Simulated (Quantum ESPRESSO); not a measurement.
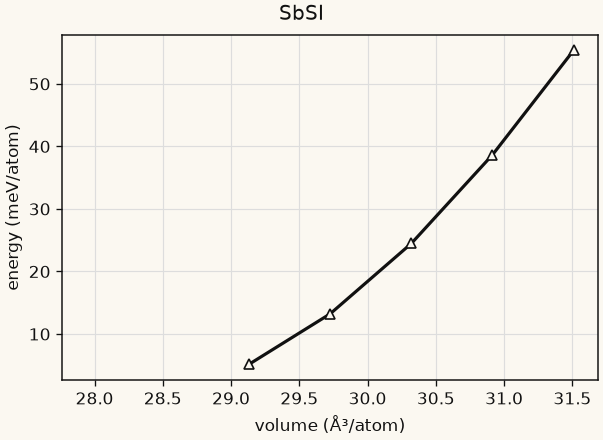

Plotted: energy against volume for SbSI, space group Pnma (No. 62).

Cell as given: a = 8.490 Å, b = 4.160 Å, c = 10.100 Å, α = 90.00°, β = 90.00°, γ = 90.00°; 12 atoms.

How it was computed, with Quantum ESPRESSO 7.5: plane-wave DFT, no spin polarisation; energies at scaled volumes of the given cell, shape and fractions fixed, counted from the fit's minimum, third-order Birch-Murnaghan fit. Level: PBEsol.

| setting | value |
| --- | --- |
| k mesh | 1×3×1 |
| occupations | Fermi–Dirac |
| smearing width | 0.05 eV |
| potentials | GBRV 1.5 PBEsol |
| wave cutoff | 612.3 eV |
| density cutoff | 4898 eV |

The points at volume 27.94 Å³/atom and 28.54 Å³/atom are left out of the plot. What values does the calculation give there?

```json
{"volume (Å³/atom)": "27.94", "energy (meV/atom)": "0.37"}
{"volume (Å³/atom)": "28.54", "energy (meV/atom)": "0.74"}
```

Note: coarse k mesh; the atomic fractions, and in a volume scan the shape, are frozen while scaling, which makes layered, chain and framework solids too stiff.

Run time: the PBEsol equation of state behind this (12 atoms in its input) took 4.1 min of wall time on 2 MPI ranks of AMD EPYC 9R45 (Zen 5). The command was `OMP_NUM_THREADS=1 mpirun -n 2 pw.x -in pw.in > pw.out`. The host was shared, so the time is rough.
